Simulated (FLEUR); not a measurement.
**A series of single points on TiAl₃**

System: TiAl₃ (Pmm2, 4 atoms in the cell).
Method: Kohn-Sham DFT of a periodic cell, LDA, all-electron, no spin polarisation (FLEUR MaX-R8.1 (later development tree)).

The 5 runs differ only in the geometry, by an even scaling of the cell at fixed fractional positions. The structure derives from a Materials Project entry.

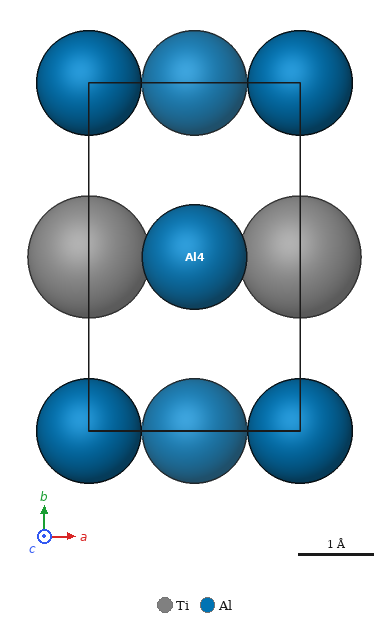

Figure 1. The structure of run 3 (spheres-only view of the cell of the calculation, along the c axis; atoms are numbered from 1 in the order of the input). An atom can appear more than once, as a periodic image.

## Input of run 3
```
<?xml version="1.0" encoding="UTF-8" standalone="no"?>
<fleurInput fleurInputVersion="0.39">
   <comment>
      TiAl3                                                                                               
   </comment>
   <calculationSetup>
      <cutoffs Kmax="4.1" Gmax="12.7" GmaxXC="12.7" numbands="0"/>
      <scfLoop itmax="60" minDistance="0.00001" maxIterBroyd="15" imix="Anderson" alpha="0.05" precondParam="0.0" spinf="2.0" sdNocoIR="T"/>
      <coreElectrons ctail="T" frcor="F" kcrel="0" coretail_lmax="0"/>
      <xcFunctional name="vwn" relativisticCorrections="F"/>
      <magnetism jspins="1"/>
      <soc l_soc="F" theta="0.0" phi="0.0" spav="F"/>
      <expertModes spex="0" secvar="F"/>
      <geometryOptimization l_f="F" forcealpha="1.0" forcemix="BFGS" epsdisp="0.00001" epsforce="0.00001"/>
      <ldaU l_linMix="F" mixParam="0.05" spinf="1.0"/>
   </calculationSetup>
   <cell>
      <bzIntegration valenceElectrons="45.0" mode="hist" fermiSmearingEnergy="0.00183747">
         <kPointListSelection listName="default-1"/>
         <!-- k-points included here -->
         <xi:include xmlns:xi="http://www.w3.org/2001/XInclude" href="kpts.xml"> </xi:include>
      </bzIntegration>
      <!-- symmetry operations included here -->
      <xi:include xmlns:xi="http://www.w3.org/2001/XInclude" href="sym.xml"> </xi:include>
      <bulkLattice scale="1.0000000000">
         <bravaisMatrix>
            <row-1>    5.3662118123257541     0.0000000000000000     0.0000000000000000</row-1>
            <row-2>    0.0000000000000000     8.8463068769494928     0.0000000000000000</row-2>
            <row-3>    0.0000000000000000     0.0000000000000000     9.2610601873244534</row-3>
         </bravaisMatrix>
      </bulkLattice>
   </cell>
   <atomSpecies>
      <species name="Titanium (Ti)" element="Ti" atomicNumber="22">
         <mtSphere radius="2.41" gridPoints="823" logIncrement="0.015"/>
         <atomicCutoffs lmax="10" lnonsphr="10"/>
         <electronConfig flipSpins="F">
            <coreConfig>(1s1/2) (2s1/2) (2p1/2) (2p3/2)</coreConfig>
            <valenceConfig>(3s1/2) (3p1/2) (3p3/2) (4s1/2) (3d3/2) (3d5/2)</valenceConfig>
            <stateOccupation state="(3d3/2)" spinUp="0.400000" spinDown="0.400000"/>
            <stateOccupation state="(3d5/2)" spinUp="0.600000" spinDown="0.600000"/>
         </electronConfig>
         <energyParameters s="4" p="4" d="3" f="4"/>
         <lo type="SCLO" l="0" n="3" eDeriv="0"/>
         <lo type="SCLO" l="1" n="3" eDeriv="0"/>
         <lo type="SCLO" l="1" n="3" eDeriv="1"/>
         <lo type="SCLO" l="2" n="3" eDeriv="2"/>
         <lo type="SCLO" l="3" n="4" eDeriv="2"/>
      </species>
      <species name="Aluminum (Al)" element="Al" atomicNumber="13">
         <mtSphere radius="2.39" gridPoints="813" logIncrement="0.014"/>
         <atomicCutoffs lmax="10" lnonsphr="10"/>
         <electronConfig flipSpins="F">
            <coreConfig>(1s1/2)</coreConfig>
            <valenceConfig>(2s1/2) (2p1/2) (2p3/2) (3s1/2) (3p1/2) (3p3/2)</valenceConfig>
            <stateOccupation state="(3p1/2)" spinUp="0.166667" spinDown="0.166667"/>
            <stateOccupation state="(3p3/2)" spinUp="0.333333" spinDown="0.333333"/>
         </electronConfig>
         <energyParameters s="3" p="3" d="3" f="4"/>
         <lo type="SCLO" l="0" n="2" eDeriv="0"/>
         <lo type="SCLO" l="1" n="2" eDeriv="0"/>
         <lo type="SCLO" l="2" n="3" eDeriv="2"/>
         <lo type="SCLO" l="3" n="4" eDeriv="2"/>
      </species>
   </atomSpecies>
   <atomGroups>
      <atomGroup species="Titanium (Ti)">
         <relPos label="                   1">.0000000000 1.000/2.000 .1659160000</relPos>
         <force calculate="T" relaxXYZ="TTT"/>
      </atomGroup>
      <atomGroup species="Aluminum (Al)">
         <relPos label="                   2">.0000000000 .0000000000 -.1641000000</relPos>
         <force calculate="T" relaxXYZ="TTT"/>
      </atomGroup>
      <atomGroup species="Aluminum (Al)">
         <relPos label="                   3">1.000/2.000 .0000000000 .3309120000</relPos>
         <force calculate="T" relaxXYZ="TTT"/>
      </atomGroup>
      <atomGroup species="Aluminum (Al)">
         <relPos label="                   4">1.000/2.000 1.000/2.000 -.3327290000</relPos>
         <force calculate="T" relaxXYZ="TTT"/>
      </atomGroup>
   </atomGroups>
   <output dos="F" band="F" slice="F">
      <checks vchk="F" cdinf="F"/>
      <bandDOS minEnergy="-.5*Htr" maxEnergy="0.5*Htr" sigma="0.015" storeEVData="T"/>
      <vacuumDOS vacdos="F" integ="F" star="F" nstars="0" locx1="0.0" locy1="0.0" locx2="0.0" locy2="0.0" nstm="0" tworkf="0.0"/>
      <unfoldingBand unfoldBand="F" supercellX="1" supercellY="1" supercellZ="1"/>
      <plotting iplot="0" polar="F">
         <plot TwoD="T" vec1="  1.0  0.0  0.0" vec2="  0.0  1.0  0.0" vec3="  0.0  0.0  1.0" zero="  0.0  0.0  0.0" file="plot"/>
      </plotting>
      <chargeDensitySlicing numkpt="0" minEigenval="0.0" maxEigenval="0.0" nnne="0" pallst="F"/>
      <specialOutput eonly="F"/>
      <moessbauerParams electricFieldGradient="T" isomerShift="T" coreHyperfine="T" valenceHyperfine="T"/>
      <magneticCircularDichroism mcd="F" energyLo="-10.0" energyUp="0.0"/>
   </output>
  <!-- We include the file relax.xml here to enable relaxations (see documentation) -->
  <xi:include xmlns:xi="http://www.w3.org/2001/XInclude" href="relax.xml"> <xi:fallback/> </xi:include>
</fleurInput>
```

Command:
```bash
inpgen -f crystal.txt -profile fastHighL; fleur_MPI
```

Run 4 has the same physical settings and fractional positions; its lattice vectors (Å) are:
```
   2.877045    0.000000    0.000000
   0.000000    4.742867    0.000000
   0.000000    0.000000    4.965233
```

## Results, with one run withheld

| run | volume per atom (Å³) | free energy per atom, from the lowest run given (meV) |
| --- | --- | --- |
| 1 | 15.310 | 0.00 |
| 2 | 15.635 | 0.23 |
| 3 | 16.287 | 13.47 |
| 4 | 16.938 | ? |
| 5 | 17.264 | 59.12 |

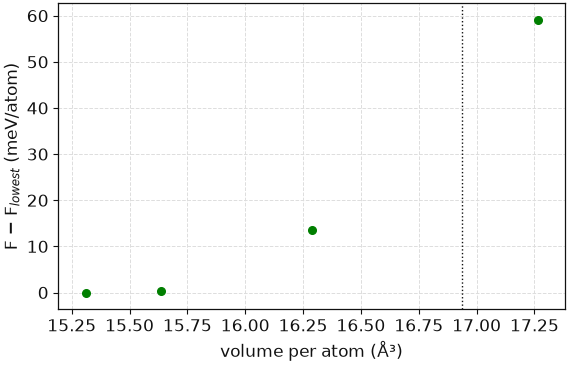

Figure 2. Free energy per atom of the runs given; the dotted line marks run 4.

Estimate the energy of run 4 from the others.

A quadratic polynomial in V^(−2/3) (the Birch–Murnaghan form), fitted to the 4 runs given, misses them by at most 0.01 meV per atom. With x = V^(−2/3) − 0.15686 Å⁻², it reads F = 7.9894 − 3911 x + 4.5237e+05 x² (meV per atom). At run 4 it gives 40.90 meV per atom, and the run itself gives 40.95. The fit has its minimum at 15.453 Å³ per atom, where V d²F/dV² gives 108 GPa. Cell shape and fractional positions are held, so this is the stiffness under even scaling; the relaxed bulk modulus wasn't computed.

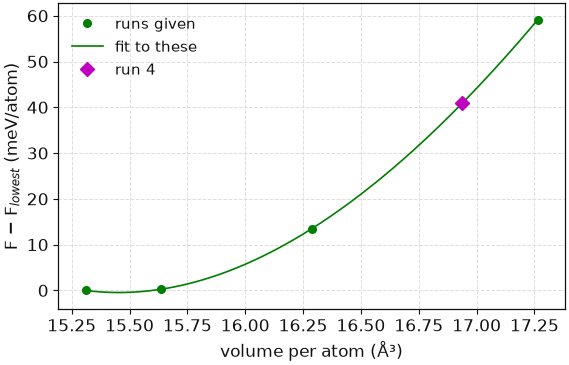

Figure 3. The fit and the withheld run.

## Output (run 4)
```
Welcome to FLEUR        (www.flapw.de)
      MaX-Release 8.1          (www.max-centre.eu)

 ========== k-point set info ==========
 Selected k-point list: default-1
 k-point list type: mesh
 9 x 6 x 6
 Number of k points: 80

 ------------Calculation Setup---------------------------
 Number of MPI-tasks      :            1
 Number of PE/node        :            1
 Number of OMP-threads    :            1
 Most efficient MPI parallelization for:
           1           2           4           5           8          10          16          20          40          80
 Additional eigenvalue parallelization possible
 Number of basis functions:          688
 Approximate size of matrices (H+S) per k-point:         0.014 GB
 --------------------------------------------------------

 Iteration:     1   Distance:       5.71300974 me/bohr^3

 Iteration:     2   Distance:       4.95377887 me/bohr^3

 Iteration:     3   Distance:       4.16715522 me/bohr^3

 Iteration:     4   Distance:       2.08754299 me/bohr^3

 Iteration:     5   Distance:       1.53180770 me/bohr^3

 Iteration:     6   Distance:       0.52519945 me/bohr^3

 Iteration:     7   Distance:       0.26228308 me/bohr^3

 Iteration:     8   Distance:       0.08123180 me/bohr^3

 Iteration:     9   Distance:       0.07399827 me/bohr^3

 Iteration:    10   Distance:       0.03086917 me/bohr^3

 Iteration:    11   Distance:       0.01344230 me/bohr^3

 Iteration:    12   Distance:       0.00801941 me/bohr^3

 Iteration:    13   Distance:       0.00233737 me/bohr^3

 Iteration:    14   Distance:       0.00169329 me/bohr^3

 Iteration:    15   Distance:       0.00100889 me/bohr^3

 Iteration:    16   Distance:       0.00084755 me/bohr^3

 Iteration:    17   Distance:       0.00051263 me/bohr^3

 Iteration:    18   Distance:       0.00014448 me/bohr^3

 Iteration:    19   Distance:       0.00006089 me/bohr^3

 Iteration:    20   Distance:       0.00001813 me/bohr^3

 Iteration:    21   Distance:       0.00002057 me/bohr^3

 Iteration:    22   Distance:       0.00000472 me/bohr^3

 ********************************************************************
 Run finished successfully
 Stop message:
   all done
 ********************************************************************
```

Cost: 5 timed runs behind this (LDA equation of state; inputs of 4 atoms) took 8.8 to 11 min of wall time each (median 9.7 min), on one thread of Arm Neoverse V2. The hosts were shared with other jobs.
